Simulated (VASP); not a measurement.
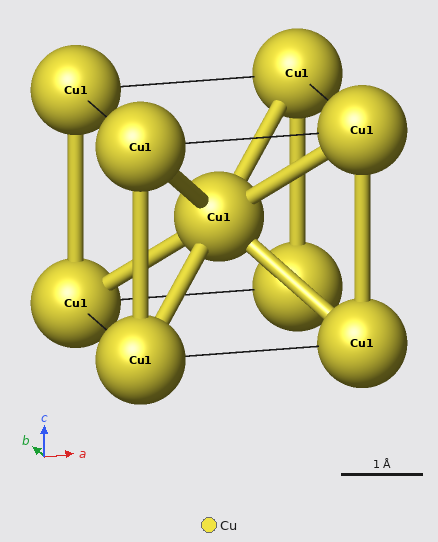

Figure 1. The input geometry (ball-and-stick view of the cell 2 times as large as that of the calculation, set on its symmetry axes, seen slightly off an axis; atoms are numbered from 1 in the order of the input).

Geometry relaxation, with input and output: Cu (part 1 of 2)

- system: Cu (I4/mmm, 1 atom in the cell)
- method: Kohn-Sham DFT of a periodic cell, LDA, VASP PAW LDA potentials, recommended, no spin polarisation (VASP 6.6.1)

The structure derives from a Materials Project entry.

**OSZICAR**
```
N       E                     dE             d eps       ncg     rms          rms(c)
DAV:   1     0.387324176935E+02    0.38732E+02   -0.62334E+03  3046   0.236E+03
DAV:   2    -0.516505138625E+01   -0.43897E+02   -0.41658E+02  2980   0.207E+02
DAV:   3    -0.564799223922E+01   -0.48294E+00   -0.48208E+00  3355   0.317E+01
DAV:   4    -0.565197452608E+01   -0.39823E-02   -0.39817E-02  3615   0.262E+00
DAV:   5    -0.565202279928E+01   -0.48273E-04   -0.48272E-04  3393   0.233E-01    0.792E+00
DAV:   6    -0.505096295679E+01    0.60106E+00   -0.17685E+01  3099   0.103E+02    0.401E+00
DAV:   7    -0.466536845248E+01    0.38559E+00   -0.28150E+00  3130   0.410E+01    0.671E-01
DAV:   8    -0.464877441933E+01    0.16594E-01   -0.94802E-03  4295   0.129E+00    0.214E-01
DAV:   9    -0.464784478889E+01    0.92963E-03   -0.47382E-03  3277   0.146E+00    0.182E-02
DAV:  10    -0.464785544090E+01   -0.10652E-04   -0.24558E-05  4327   0.105E-01    0.449E-03
DAV:  11    -0.464785674712E+01   -0.13062E-05   -0.32499E-07  3187   0.132E-02    0.595E-04
DAV:  12    -0.464785674419E+01    0.29336E-08   -0.20636E-08  1692   0.341E-03
   1 F= -.46478567E+01 E0= -.46452523E+01  d E =-.464786E+01
       N       E                     dE             d eps       ncg     rms          rms(c)
DAV:   1    -0.595058025456E+01   -0.13027E+01   -0.23989E+01  3073   0.125E+02    0.950E+00
DAV:   2    -0.509053696215E+01    0.86004E+00   -0.19475E+01  3074   0.111E+02    0.367E+00
DAV:   3    -0.468698415233E+01    0.40355E+00   -0.27943E+00  3055   0.415E+01    0.126E+00
DAV:   4    -0.465387605758E+01    0.33108E-01   -0.28995E-02  3859   0.230E+00    0.688E-02
DAV:   5    -0.465355052463E+01    0.32553E-03   -0.22722E-03  3174   0.120E+00    0.442E-02
DAV:   6    -0.465353056872E+01    0.19956E-04   -0.70075E-05  3627   0.170E-01    0.731E-03
DAV:   7    -0.465352970434E+01    0.86437E-06   -0.29466E-06  3805   0.360E-02    0.761E-04
DAV:   8    -0.465352969222E+01    0.12122E-07   -0.16405E-08  1719   0.215E-03
   2 F= -.46535297E+01 E0= -.46514083E+01  d E =-.567295E-02
       N       E                     dE             d eps       ncg     rms          rms(c)
DAV:   1    -0.486652253160E+01   -0.21299E+00   -0.41549E+00  3055   0.576E+01    0.369E+00
DAV:   2    -0.472134617382E+01    0.14518E+00   -0.27787E+00  3077   0.402E+01    0.135E+00
DAV:   3    -0.466556671507E+01    0.55779E-01   -0.43125E-01  3070   0.166E+01    0.546E-01
DAV:   4    -0.465927261332E+01    0.62941E-02   -0.93596E-03  4326   0.149E+00    0.387E-02
DAV:   5    -0.465926643639E+01    0.61769E-05   -0.11120E-04  3451   0.234E-01    0.161E-02
DAV:   6    -0.465926342041E+01    0.30160E-05   -0.66064E-06  4164   0.493E-02    0.193E-03
DAV:   7    -0.465926339478E+01    0.25638E-07   -0.15927E-07  1744   0.881E-03
   3 F= -.46592634E+01 E0= -.46569581E+01  d E =-.114067E-01
       N       E                     dE             d eps       ncg     rms          rms(c)
DAV:   1    -0.466193842091E+01   -0.26750E-02   -0.69832E-02  3383   0.344E+00    0.311E-01
DAV:   2    -0.466057337813E+01    0.13650E-02   -0.66000E-04  4049   0.747E-01    0.181E-01
DAV:   3    -0.465990184731E+01    0.67153E-03   -0.78615E-04  4229   0.888E-01    0.137E-02
DAV:   4    -0.465990125850E+01    0.58881E-06   -0.27928E-05  3657   0.110E-01    0.730E-03
DAV:   5    -0.465990133692E+01   -0.78419E-07   -0.53679E-07  3058   0.269E-02
   4 F= -.46599013E+01 E0= -.46576798E+01  d E =-.637942E-03
       N       E                     dE             d eps       ncg     rms          rms(c)
DAV:   1    -0.468026545629E+01   -0.20364E-01   -0.63641E-01  3391   0.104E+01    0.945E-01
DAV:   2    -0.466761340492E+01    0.12652E-01   -0.63361E-03  3981   0.226E+00    0.550E-01
DAV:   3    -0.466134353751E+01    0.62699E-02   -0.75914E-03  4182   0.273E+00    0.533E-02
DAV:   4    -0.466131881444E+01    0.24723E-04   -0.41062E-04  3644   0.443E-01    0.228E-02
DAV:   5    -0.466131950667E+01   -0.69223E-06   -0.50984E-06  3200   0.779E-02    0.901E-03
DAV:   6    -0.466131956557E+01   -0.58899E-07   -0.77987E-07  3139   0.155E-02
   5 F= -.46613196E+01 E0= -.46591226E+01  d E =-.205617E-02
       N       E                     dE             d eps       ncg     rms          rms(c)
DAV:   1    -0.473907927771E+01   -0.77760E-01   -0.26251E+00  3408   0.211E+01    0.192E+00
DAV:   2    -0.468617996992E+01    0.52899E-01   -0.29853E-02  3880   0.468E+00    0.112E+00
DAV:   3    -0.466039281807E+01    0.25787E-01   -0.35078E-02  4109   0.563E+00    0.188E-01
DAV:   4    -0.465987554752E+01    0.51727E-03   -0.43532E-03  3342   0.153E+00    0.473E-02
DAV:   5    -0.465987894953E+01   -0.34020E-05   -0.27446E-05  3441   0.149E-01    0.180E-02
DAV:   6    -0.465987917338E+01   -0.22384E-06   -0.23164E-06  3224   0.232E-02    0.372E-04
DAV:   7    -0.465987914310E+01    0.30276E-07   -0.38343E-08  1751   0.865E-03
   6 F= -.46598791E+01 E0= -.46575276E+01  d E =-.615748E-03
       N       E                     dE             d eps       ncg     rms          rms(c)
DAV:   1    -0.470693352259E+01   -0.47054E-01   -0.14900E+00  3476   0.163E+01    0.144E+00
DAV:   2    -0.467658526336E+01    0.30348E-01   -0.21432E-02  4087   0.411E+00    0.839E-01
DAV:   3    -0.466248164562E+01    0.14104E-01   -0.22567E-02  4202   0.431E+00    0.232E-01
DAV:   4    -0.466155462694E+01    0.92702E-03   -0.53039E-03  3366   0.178E+00    0.346E-02
DAV:   5    -0.466155792146E+01   -0.32945E-05   -0.35008E-05  3812   0.149E-01    0.148E-02
DAV:   6    -0.466155813688E+01   -0.21541E-06   -0.25156E-06  3214   0.298E-02    0.436E-04
DAV:   7    -0.466155809040E+01    0.46474E-07   -0.36848E-08  1763   0.807E-03
   7 F= -.46615581E+01 E0= -.46593026E+01  d E =-.229470E-02
       N       E                     dE             d eps       ncg     rms          rms(c)
DAV:   1    -0.466173345648E+01   -0.17532E-03   -0.56974E-03  3431   0.991E-01    0.895E-02
DAV:   2    -0.466161825708E+01    0.11520E-03   -0.65505E-05  4010   0.230E-01    0.521E-02
DAV:   3    -0.466156261780E+01    0.55639E-04   -0.77129E-05  4180   0.264E-01    0.982E-03
DAV:   4    -0.466156112781E+01    0.14900E-05   -0.11479E-05  3298   0.798E-02    0.216E-03
DAV:   5    -0.466156113650E+01   -0.86930E-08   -0.60700E-08  1800   0.795E-03
   8 F= -.46615611E+01 E0= -.46592940E+01  d E =-.229774E-02
       N       E                     dE             d eps       ncg     rms          rms(c)
DAV:   1    -0.467947464949E+01   -0.17914E-01   -0.35352E-01  3068   0.162E+01    0.110E+00
DAV:   2    -0.466756856253E+01    0.11906E-01   -0.26044E-01  3100   0.123E+01    0.445E-01
DAV:   3    -0.466196102802E+01    0.56075E-02   -0.42217E-02  3078   0.513E+00    0.164E-01
DAV:   4    -0.466140050832E+01    0.56052E-03   -0.72789E-04  4107   0.455E-01    0.739E-03
DAV:   5    -0.466140086154E+01   -0.35322E-06   -0.43334E-06  3222   0.341E-02    0.422E-03
DAV:   6    -0.466140093594E+01   -0.74406E-07   -0.47478E-07  3269   0.175E-02
   9 F= -.46614009E+01 E0= -.46590824E+01  d E =0.160201E-03
       N       E                     dE             d eps       ncg     rms          rms(c)
DAV:   1    -0.466985398854E+01   -0.84531E-02   -0.15995E-01  3070   0.108E+01    0.748E-01
DAV:   2    -0.466442954062E+01    0.54244E-02   -0.12041E-01  3091   0.841E+00    0.302E-01
DAV:   3    -0.466186281202E+01    0.25667E-02   -0.19172E-02  3076   0.345E+00    0.110E-01
DAV:   4    -0.466160941603E+01    0.25340E-03   -0.31464E-04  4030   0.295E-01    0.411E-03
DAV:   5    -0.466160972575E+01   -0.30973E-06   -0.16716E-06  3066   0.190E-02    0.277E-03
DAV:   6    -0.466160974623E+01   -0.20475E-07   -0.19280E-07  2194   0.115E-02
  10 F= -.46616097E+01 E0= -.46593249E+01  d E =-.486097E-04
```

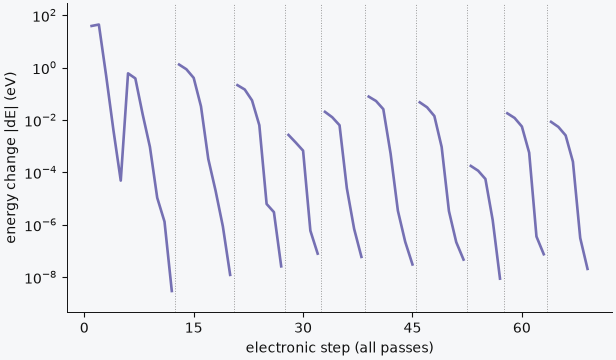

Figure 2. Convergence of the self-consistent field: energy change |dE| against the electronic step. Each stretch between dotted lines is the SCF of one geometry step of a relaxation. The 10 ionic steps take 5 to 12 electronic steps each. The density is held fixed in the first few steps, and dE rises again when its update begins.

**Parts of OUTCAR**
```
PREC = Accurate
   ENCUT = 600
   EDIFF = 1E-7
   ISMEAR = -1
   LREAL = False
   LASPH = True
   NELM = 80
   ISIF = 3
   GGA = CA
   IBRION = 2
   NSW = 60
   EDIFFG = -0.005

 ion  position               nearest neighbor table
   1  0.000  0.000  0.000-

  LATTYP: Found a body centered tetragonal cell.
 ALAT       =     2.8855866400
 C/A-ratio  =     0.9537620052

  Lattice vectors:

 A1 = (  -1.4427933200,   1.4427933200,   1.3760814500)
 A2 = (   1.4427933200,  -1.4427933200,   1.3760814500)
 A3 = (   1.4427933200,   1.4427933200,  -1.3760814500)

Analysis of symmetry for initial positions (statically):
=====================================================================
 Subroutine PRICEL returns:
 Original cell was already a primitive cell.

 Routine SETGRP: Setting up the symmetry group for a
 body centered tetragonal supercell.

 Subroutine GETGRP returns: Found 16 space group operations
 (whereof 16 operations were pure point group operations)
 out of a pool of 16 trial point group operations.

The static configuration has the point symmetry D_4h.

Analysis of symmetry for dynamics (positions and initial velocities):
=====================================================================
 Subroutine PRICEL returns:
 Original cell was already a primitive cell.

 Routine SETGRP: Setting up the symmetry group for a
 body centered tetragonal supercell.

 Subroutine GETGRP returns: Found 16 space group operations
 (whereof 16 operations were pure point group operations)
 out of a pool of 16 trial point group operations.

The dynamic configuration has the point symmetry D_4h.

 Subroutine INISYM returns: Found 16 space group operations
 (whereof 16 operations are pure point group operations),
 and found     1 'primitive' translations

----------------------------------------------------------------------------------------

                                     Primitive cell

  volume of cell :      11.4581

  direct lattice vectors                    reciprocal lattice vectors
    -1.442793320  1.442793320  1.376081450     0.000000000  0.346549983  0.363350585
     1.442793320 -1.442793320  1.376081450     0.346549983  0.000000000  0.363350585
     1.442793320  1.442793320 -1.376081450     0.346549983  0.346549983  0.000000000

  length of vectors
     2.461078074  2.461078074  2.461078074     0.502116060  0.502116060  0.490095685

  position of ions in fractional coordinates (direct lattice)
     0.000000000  0.000000000  0.000000000

  ion indices of the primitive-cell ions
   primitive index   ion index
                 1           1

----------------------------------------------------------------------------------------

 KPOINTS: Automatic mesh

Automatic generation of k-mesh.
 Grid dimensions read from file:
 generate k-points for:   12   12   12

 Generating k-lattice:

  Cartesian coordinates                     Fractional coordinates (reciprocal lattice)
     0.000000000  0.028879165  0.030279215     0.083333333 -0.000000000  0.000000000
     0.028879165  0.000000000  0.030279215    -0.000000000  0.083333333  0.000000000
     0.028879165  0.028879165  0.000000000     0.000000000  0.000000000  0.083333333

  Length of vectors
     0.041843005  0.041843005  0.040841307

  Shift w.r.t. Gamma in fractional coordinates (k-lattice)
     0.000000000  0.000000000  0.000000000

 Subroutine IBZKPT returns following result:
 ===========================================

 Found    163 irreducible k-points:

 Following reciprocal coordinates:
            Coordinates               Weight
  0.000000  0.000000  0.000000      1.000000
  0.083333 -0.000000  0.000000      8.000000
  0.166667 -0.000000  0.000000      8.000000
  0.250000 -0.000000  0.000000      8.000000
  0.333333  0.000000  0.000000      8.000000
  0.416667 -0.000000  0.000000      8.000000
  0.500000 -0.000000  0.000000      4.000000
  0.083333  0.083333  0.000000      8.000000
  0.166667  0.083333  0.000000     16.000000
  0.250000  0.083333  0.000000     16.000000
  0.333333  0.083333  0.000000     16.000000
  0.416667  0.083333  0.000000     16.000000
  0.500000  0.083333  0.000000     16.000000
 -0.416667  0.083333 -0.000000     16.000000
 -0.333333  0.083333  0.000000     16.000000
 -0.250000  0.083333  0.000000     16.000000
 -0.166667  0.083333 -0.000000     16.000000
 -0.083333  0.083333  0.000000      4.000000
  0.166667  0.166667  0.000000      8.000000
  0.250000  0.166667  0.000000     16.000000
  0.333333  0.166667  0.000000     16.000000
  0.416667  0.166667  0.000000     16.000000
  0.500000  0.166667  0.000000     16.000000
 -0.416667  0.166667 -0.000000     16.000000
 [... further k-points ...]
   k-points           NKPTS =    163   k-points in BZ     NKDIM =    163   number of bands    NBANDS=      9
   number of dos      NEDOS =    301   number of ions     NIONS =      1
   total plane-waves  NPLWV =   8000
   dimension x,y,z NGX =    20 NGY =   20 NGZ =   20
   dimension x,y,z NGXF=    40 NGYF=   40 NGZF=   40
   ions per type =               1
   NGX,Y,Z   is equivalent  to a cutoff of  13.51, 13.51, 13.51 a.u.
   NGXF,Y,Z  is equivalent  to a cutoff of  27.02, 27.02, 27.02 a.u.
 SYSTEM =  unknown system
   PREC   = accura    normal or accurate (medium, high low for compatibility)
   ISTART =      0    job   : 0-new  1-cont  2-samecut
   ICHARG =      2    charge: 1-file 2-atom 10-const
   ISPIN  =      1    spin polarized calculation?
   LNONCOLLINEAR =      F non collinear calculations
   LSORBIT =      F    spin-orbit coupling
   LASPH  =      T    aspherical Exc in radial PAW
   ENCUT  =  600.0 eV  44.10 Ry    6.64 a.u.   4.92  4.92  4.92*2*pi/ulx,y,z
   NELM   =     80;   NELMIN=  2; NELMDL= -5     # of ELM steps
   EDIFF  = 0.1E-06   stopping-criterion for ELM
   LREAL  =      F    real-space projection
   EDIFFG = -.5E-02   stopping-criterion for IOM
   NSW    =     60    number of steps for IOM
   IBRION =      2    ionic relax: 0-MD 1-quasi-New 2-CG
   NFREE  =      1    steps in history (QN), initial steepest desc. (CG)
   ISIF   =      3    stress and relaxation
   ISYM   =      2    0-nonsym 1-usesym 2-fastsym
   POTIM  = 0.5000    time-step for ionic-motion
   TEBEG  =    0.0;   TEEND  =   0.0 temperature during run
   PSTRESS=    0.0 pullay stress
   NELECT =      11.0000    total number of electrons
   NUPDOWN=      -1.0000    fix difference up-down
   EMIN   =  10.00;   EMAX   =-10.00  energy-range for DOS
   EFERMI =   0.00;   METHOD = LEGACY
   ISMEAR =    -1;   SIGMA  =   0.05  broadening in eV -4-tet -1-fermi 0-gaus
   EFERMI_NEDOS =   21; number of points for ismear=-14 and -15
   IALGO  =     38    algorithm
   IMIX   =      4    mixing-type and parameters
     AMIX     =   0.40;   BMIX     =  1.00
     AMIX_MAG =   1.60;   BMIX_MAG =  1.00
  volume/ion in A,a.u.               =      11.46        77.32
  Fermi-wavevector in a.u.,A,eV,Ry     =   1.614984  3.051878 35.486359  2.608174
  Thomas-Fermi vector in A             =   2.709805
   LORBIT       =      0    0 simple, 1 ext, 2 COOP (PROOUT), +10 PAW based schemes
   GGA     = CA    functional components
   LHFCALC =     F    Hartree Fock is set to
   AEXX    =    0.0000 exact exchange contribution
   IVDW    =     0    specifies the selected vdW correction
   LEPSILON=     F    determine dielectric tensor
   LRPA    =     F    only Hartree local field effects (RPA)
 conjugate gradient relaxation of ions
 non-spin polarized calculation
  energy-cutoff  :      600.00
  volume of cell :       11.46
 maximum number of plane-waves:       402
   NGX =  9   NGY =  9   NGZ =  9

--------------------------------------- Ionic step        1  -------------------------------------------

 number of electron      11.0000000 magnetization

 Free energy of the ion-electron system (eV)
  ---------------------------------------------------
  ext. energy  EPLUGINS =         0.00000000
  ---------------------------------------------------
  free energy    TOTEN  =        -4.64785674 eV

  energy without entropy =       -4.64264784  energy(sigma->0) =       -4.64525229

------------------------ aborting loop because EDIFF is reached ----------------------------------------

  FORCE on cell =-STRESS in cart. coord.  units (eV):
  Direction    XX          YY          ZZ          XY          YZ          ZX
  --------------------------------------------------------------------------------------
  -------------------------------------------------------------------------------------
  Total       -0.4582214     -0.4582214     -0.5895923      0.0000000      0.0000000      0.0000000
  in kB      -64.0727738    -64.0727738    -82.4422872      0.0000000      0.0000000      0.0000000
  external PRESSURE =     -70.1959449 kB  Pullay stress =       0.0000000 kB

 VOLUME and BASIS-vectors are now :
 -----------------------------------------------------------------------------
  energy-cutoff  :      600.00
  volume of cell :       11.46
      direct lattice vectors                 reciprocal lattice vectors
    -1.442793320  1.442793320  1.376081450     0.000000000  0.346549983  0.363350585
     1.442793320 -1.442793320  1.376081450     0.346549983  0.000000000  0.363350585
     1.442793320  1.442793320 -1.376081450     0.346549983  0.346549983  0.000000000

 POSITION                                       TOTAL-FORCE (eV/Angst)
```

Launch command: `mpirun -np 1 vasp_std > vasp.out`.
